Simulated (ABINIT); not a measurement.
Sb: phonon bands calculation (part 2 of 3)

Sb (1 atom in the cell); Kohn-Sham DFT of a periodic cell, LDA, HGH LDA, no spin polarisation (ABINIT 10.8.3); cutoff 435.38 eV, 8×8×8 k-mesh, fermi-dirac of 0.05 eV. The structure derives from a Materials Project entry.

Geometry of the input (Å; fractional positions):
```
-1.5384  1.5384  2.7888
1.5384  -1.5384  2.7888
1.5384  1.5384  -2.7888
Sb 0.0000  0.0000  0.0000
```

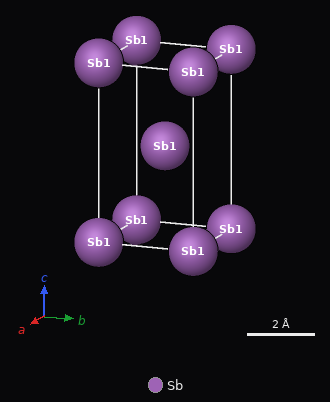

**Figure 1.** The structure as given in the input (spheres-only view of the cell 2 times as large as that of the calculation, set on its symmetry axes, seen slightly off an axis; atoms are numbered from 1 in the order of the input).

**Output, continued**
```
     iter   Etot(hartree)      deltaE(h)  residm     vres2
 ETOT  1  -5.5971814269757    -5.597E+00 2.191E-02 9.872E+00
 ETOT  2  -5.6023044667920    -5.123E-03 1.654E-06 1.830E-01
 ETOT  3  -5.6023444635076    -4.000E-05 5.494E-06 4.933E-04
 ETOT  4  -5.6023445438721    -8.036E-08 1.578E-08 1.219E-06
 ETOT  5  -5.6023445440060    -1.338E-10 2.239E-11 3.140E-08
 ETOT  6  -5.6023445440109    -4.942E-12 9.785E-13 3.751E-10
 ETOT  7  -5.6023445440109     7.105E-15 9.991E-15 1.971E-12
 ETOT  8  -5.6023445440109     1.599E-14 9.783E-15 3.013E-15
 ETOT  9  -5.6023445440109    -2.487E-14 9.809E-15 2.026E-17

 At SCF step    9  max residual=  9.81E-15 < tolwfr=  1.00E-14 AND vres2   =  2.03E-17 < tolvrs=  1.00E-15 =>converged.

 Cartesian components of stress tensor (hartree/bohr^3)
  sigma(1 1)=  1.74063177E-05  sigma(3 2)=  0.00000000E+00
  sigma(2 2)=  1.74063177E-05  sigma(3 1)=  0.00000000E+00
  sigma(3 3)= -8.61611813E-06  sigma(2 1)=  0.00000000E+00

--- !ResultsGS
iteration_state: {dtset: 1, }
comment   : Summary of ground state results
lattice_vectors:
- [ -2.9071304,   2.9071304,   5.2700249, ]
- [  2.9071304,  -2.9071304,   5.2700249, ]
- [  2.9071304,   2.9071304,  -5.2700249, ]
lattice_lengths: [   6.68401,    6.68401,    6.68401, ]
lattice_angles: [128.437, 128.437,  75.918, ] # degrees, (23, 13, 12)
lattice_volume:   1.7815650E+02
convergence: {deltae: -2.487E-14, res2:  2.026E-17, residm:  9.809E-15, diffor: null, }
etotal    :  -5.60234454E+00
entropy   :   0.00000000E+00
fermie    :   1.16198549E-01
cartesian_stress_tensor: # hartree/bohr^3
- [  1.74063177E-05,   0.00000000E+00,   0.00000000E+00, ]
- [  0.00000000E+00,   1.74063177E-05,   0.00000000E+00, ]
- [  0.00000000E+00,   0.00000000E+00,  -8.61611813E-06, ]
pressure_GPa:  -2.5691E-01
xred      :
- [  0.0000E+00,   0.0000E+00,   0.0000E+00, Sb]
cartesian_forces: # hartree/bohr
- [ -0.00000000E+00,  -0.00000000E+00,  -0.00000000E+00, ]
force_length_stats: {min:   0.00000000E+00, max:   0.00000000E+00, mean:   0.00000000E+00, }
...

 Integrated electronic density in atomic spheres:
 ------------------------------------------------
 Atom  Sphere_radius  Integrated_density
    1        2.00000          1.52147765
================================================================================

 ----iterations are completed or convergence reached----

 Mean square residual over all n,k,spin=   30.084E-16; max=  98.089E-16
 reduced coordinates (array xred) for    1 atoms
       0.000000000000      0.000000000000      0.000000000000
 rms dE/dt=  0.0000E+00; max dE/dt=  0.0000E+00; dE/dt below (all hartree)
    1       0.000000000000      0.000000000000      0.000000000000

 cartesian coordinates (angstrom) at end:
    1      0.00000000000000     0.00000000000000     0.00000000000000

 cartesian forces (hartree/bohr) at end:
    1     -0.00000000000000    -0.00000000000000    -0.00000000000000
 frms,max,avg= 0.0000000E+00 0.0000000E+00   0.000E+00  0.000E+00  0.000E+00 h/b

 cartesian forces (eV/Angstrom) at end:
    1     -0.00000000000000    -0.00000000000000    -0.00000000000000
 frms,max,avg= 0.0000000E+00 0.0000000E+00   0.000E+00  0.000E+00  0.000E+00 e/A
 length scales=  1.000000000000  1.000000000000  1.000000000000 bohr
              =  0.529177210544  0.529177210544  0.529177210544 angstroms
 Fermi (or HOMO) energy (hartree) =   0.11620   Average Vxc (hartree)=  -0.34166
 Eigenvalues (hartree) for nkpt=  59  k points:
 kpt#   1, nband= 11, wtk=  0.00195, kpt=  0.0000  0.0000  0.0000 (reduced coord)
  -0.37459    0.26137    0.31660    0.31660    0.47595    0.47905    0.54530    0.54530
   0.55398    0.56292    0.57404
      occupation numbers for kpt#   1
   2.00000    0.00000    0.00000    0.00000    0.00000    0.00000    0.00000    0.00000
   0.00000    0.00000    0.00000
 prteigrs : prtvol=0 or 1, do not print more k-points.

--- !EnergyTerms
iteration_state     : {dtset: 1, }
comment             : Components of total free energy in Hartree
kinetic             :  1.77500607718117E+00
hartree             :  8.99902655723498E-02
xc                  : -1.40435350748548E+00
Ewald energy        : -6.39822577319987E+00
psp_core            :  9.13354554890420E-01
local_psp           : -7.31845560799437E-01
non_local_psp       :  1.54085133054635E-01
internal            : -5.60198881078621E+00
'-kT*entropy'       : -3.55733224701192E-04
total_energy        : -5.60234454401091E+00
total_energy_eV     : -1.52447561270145E+02
band_energy         : -4.53756599502155E-01
...

 Cartesian components of stress tensor (hartree/bohr^3)
  sigma(1 1)=  1.74063177E-05  sigma(3 2)=  0.00000000E+00
  sigma(2 2)=  1.74063177E-05  sigma(3 1)=  0.00000000E+00
  sigma(3 3)= -8.61611813E-06  sigma(2 1)=  0.00000000E+00

-Cartesian components of stress tensor (GPa)         [Pressure= -2.5691E-01 GPa]
- sigma(1 1)=  5.12111547E-01  sigma(3 2)=  0.00000000E+00
- sigma(2 2)=  5.12111547E-01  sigma(3 1)=  0.00000000E+00
- sigma(3 3)= -2.53494947E-01  sigma(2 1)=  0.00000000E+00

================================================================================
== DATASET  2 ==================================================================

--- !DatasetInfo
iteration_state: {dtset: 2, }
dimensions: {natom: 1, nkpt: 260, mband: 11, nsppol: 1, nspinor: 1, nspden: 1, mpw: 562, }
cutoff_energies: {ecut:  16.0, pawecutdg:  -1.0, }
electrons: {nelect:   5.00000000E+00, charge:   0.00000000E+00, occopt:   3.00000000E+00, tsmear:   1.83747000E-03, }
meta: {optdriver: 1, rfphon: 1, }
...

 mkfilename : getwfk/=0, take file _WFK from output of DATASET   1.

 Exchange-correlation functional for the present dataset will be:
  LDA: Perdew-Wang 92 LSD fit to Ceperley-Alder data - ixc=7
  J.P.Perdew and Y.Wang, PRB 45, 13244 (1992)

 Real(R)+Recip(G) space primitive vectors, cartesian coordinates (Bohr,Bohr^-1):
 R(1)= -2.9071304  2.9071304  5.2700249  G(1)=  0.0000000  0.1719909  0.0948762
 R(2)=  2.9071304 -2.9071304  5.2700249  G(2)=  0.1719909  0.0000000  0.0948762
 R(3)=  2.9071304  2.9071304 -5.2700249  G(3)=  0.1719909  0.1719909  0.0000000
 Unit cell volume ucvol=  1.7815650E+02 bohr^3
 Angles (23,13,12)=  1.28437286E+02  1.28437286E+02  7.59177050E+01 degrees
 setup1 : take into account q-point for computing boxcut.

 getcut: wavevector=  0.0000  0.0000  0.0000  ngfft=  27  27  27
         ecut(hartree)=     16.000   => boxcut(ratio)=   2.16047
--------------------------------------------------------------------------------

 ==>  initialize data related to q vector <==

 The list of irreducible perturbations for this q vector is:
    1)    idir= 1    ipert=   1

================================================================================

 The perturbation idir=   2  ipert=   1 is
 symmetric of a previously calculated perturbation.
 So, its SCF calculation is not needed.

 The perturbation idir=   3  ipert=   1 is
 symmetric of a previously calculated perturbation.
 So, its SCF calculation is not needed.

--------------------------------------------------------------------------------
 Perturbation wavevector (in red.coord.)   0.000000  0.000000  0.000000
 Perturbation : displacement of atom   1   along direction   1
 Found     2 symmetries that leave the perturbation invariant.
 symkpt : the number of k-points, thanks to the symmetries,
 is reduced to   150 .

--------------------------------------------------------------------------------

--------------------------------------------------------------------------------

 dfpt_looppert : total number of electrons, from k and k+q
  fully or partially occupied states are    5.000000E+00 and    5.000000E+00.
 Initialisation of the first-order wave-functions :
  ireadwf=   0

--- !BeginCycle
iteration_state: {dtset: 2, }
solver: {iscf: 7, nstep: 80, nline: 4, wfoptalg: 0, }
tolerances: {tolvrs: 1.00E-10, }
...

     iter   2DEtotal(Ha)        deltaE(Ha) residm    vres2
-ETOT  1   1.4652180907723     -7.804E+01 8.541E-01 3.241E+03
 ETOT  2  7.45210861556700E-03 -1.458E+00 7.083E-02 2.237E+01
 ETOT  3  1.85701330963184E-04 -7.266E-03 4.801E-03 1.435E-01
 ETOT  4  1.38181432845386E-04 -4.752E-05 6.501E-04 1.726E-03
 ETOT  5  1.37591386931035E-04 -5.900E-07 1.728E-04 4.740E-06
 ETOT  6  1.37589988469244E-04 -1.398E-09 3.893E-05 3.674E-08
 ETOT  7  1.37589978166375E-04 -1.030E-11 2.302E-05 3.253E-10
 ETOT  8  1.37589977853736E-04 -3.126E-13 5.820E-06 1.556E-12

 At SCF step    8       vres2   =  1.56E-12 < tolvrs=  1.00E-10 =>converged.
================================================================================

 ----iterations are completed or convergence reached----

 Mean square residual over all n,k,spin=   45.026E-10; max=  58.199E-07

 2DEtotal=    0.1375899779E-03 Ha. Also 2DEtotal=    0.374401403095E-02 eV
    (2DErelax=   -7.9505797017E+01 Ha. 2DEnonrelax=    7.9505934607E+01 Ha)
    (  non-var. 2DEtotal :    1.3760711418E-04 Ha)

================================================================================

 ---- first-order wavefunction calculations are completed ----

 ==> Compute Derivative Database <==

  Dynamical matrix, in cartesian coordinates,
   if specified in the inputs, asr has been imposed
     j1       j2             matrix element
  dir pert dir pert     real part    imaginary part

  Phonon wavevector (reduced coordinates) :  0.00000  0.00000  0.00000
 Phonon energies in Hartree :
   0.000000E+00  0.000000E+00  0.000000E+00
 Phonon frequencies in cm-1    :
   0.000000E+00  0.000000E+00  0.000000E+00

================================================================================
== DATASET  3 ==================================================================

--- !DatasetInfo
iteration_state: {dtset: 3, }
dimensions: {natom: 1, nkpt: 512, mband: 11, nsppol: 1, nspinor: 1, nspden: 1, mpw: 562, }
cutoff_energies: {ecut:  16.0, pawecutdg:  -1.0, }
electrons: {nelect:   5.00000000E+00, charge:   0.00000000E+00, occopt:   3.00000000E+00, tsmear:   1.83747000E-03, }
meta: {optdriver: 1, rfphon: 1, }
...

 mkfilename : getwfk/=0, take file _WFK from output of DATASET   1.

 Exchange-correlation functional for the present dataset will be:
  LDA: Perdew-Wang 92 LSD fit to Ceperley-Alder data - ixc=7
  J.P.Perdew and Y.Wang, PRB 45, 13244 (1992)

 Real(R)+Recip(G) space primitive vectors, cartesian coordinates (Bohr,Bohr^-1):
 R(1)= -2.9071304  2.9071304  5.2700249  G(1)=  0.0000000  0.1719909  0.0948762
 R(2)=  2.9071304 -2.9071304  5.2700249  G(2)=  0.1719909  0.0000000  0.0948762
 R(3)=  2.9071304  2.9071304 -5.2700249  G(3)=  0.1719909  0.1719909  0.0000000
 Unit cell volume ucvol=  1.7815650E+02 bohr^3
 Angles (23,13,12)=  1.28437286E+02  1.28437286E+02  7.59177050E+01 degrees
 setup1 : take into account q-point for computing boxcut.

 getcut: wavevector=  0.5000  0.0000  0.0000  ngfft=  27  27  27
         ecut(hartree)=     16.000   => boxcut(ratio)=   2.07831
--------------------------------------------------------------------------------

 ==>  initialize data related to q vector <==

 The list of irreducible perturbations for this q vector is:
    1)    idir= 1    ipert=   1
    2)    idir= 2    ipert=   1

================================================================================

 The perturbation idir=   3  ipert=   1 is
 symmetric of a previously calculated perturbation.
 So, its SCF calculation is not needed.

--------------------------------------------------------------------------------
 Perturbation wavevector (in red.coord.)   0.500000  0.000000  0.000000
 Perturbation : displacement of atom   1   along direction   1
 The set of symmetries contains only one element for this perturbation.
 symkpt : not enough symmetry to change the number of k points.

--------------------------------------------------------------------------------

--------------------------------------------------------------------------------

 dfpt_looppert : total number of electrons, from k and k+q
  fully or partially occupied states are    5.000000E+00 and    5.000000E+00.
 Initialisation of the first-order wave-functions :
  ireadwf=   0

--- !BeginCycle
iteration_state: {dtset: 3, }
solver: {iscf: 7, nstep: 80, nline: 4, wfoptalg: 0, }
tolerances: {tolvrs: 1.00E-10, }
...

     iter   2DEtotal(Ha)        deltaE(Ha) residm    vres2
-ETOT  1   196.20375940663      7.720E+01 5.011E+01 9.062E+05
 ETOT  2  0.86734265372775     -1.953E+02 7.214E+01 1.446E+03
 ETOT  3  0.45500365613218     -4.123E-01 6.516E+00 3.452E+02
 ETOT  4  0.38510791500128     -6.990E-02 1.763E+00 1.059E-01
 ETOT  5  0.38508073603258     -2.718E-05 4.290E+00 1.663E-03
 ETOT  6  0.38508023084332     -5.052E-07 1.392E+00 1.005E-05
 ETOT  7  0.38508022770404     -3.139E-09 3.665E+00 3.647E-08
 ETOT  8  0.38508022769259     -1.145E-11 1.245E+00 7.887E-11

 At SCF step    8       vres2   =  7.89E-11 < tolvrs=  1.00E-10 =>converged.
================================================================================

 ----iterations are completed or convergence reached----

 Mean square residual over all n,k,spin=   75.132E-05; max=  12.452E-01

 2DEtotal=    0.3850802277E+00 Ha. Also 2DEtotal=    0.104785668114E+02 eV
    (2DErelax=   -1.1862004837E+02 Ha. 2DEnonrelax=    1.1900512860E+02 Ha)
    (  non-var. 2DEtotal :    3.8507995012E-01 Ha)

--------------------------------------------------------------------------------
 Perturbation wavevector (in red.coord.)   0.500000  0.000000  0.000000
 Perturbation : displacement of atom   1   along direction   2
 The set of symmetries contains only one element for this perturbation.
 symkpt : not enough symmetry to change the number of k points.

--------------------------------------------------------------------------------

--------------------------------------------------------------------------------

 dfpt_looppert : total number of electrons, from k and k+q
  fully or partially occupied states are    5.000000E+00 and    5.000000E+00.
 Initialisation of the first-order wave-functions :
  ireadwf=   0

--- !BeginCycle
iteration_state: {dtset: 3, }
solver: {iscf: 7, nstep: 80, nline: 4, wfoptalg: 0, }
tolerances: {tolvrs: 1.00E-10, }
...
```

The ABINIT run behind this needed 6.5 min on one thread of Arm Neoverse V1. The host was shared with other jobs.
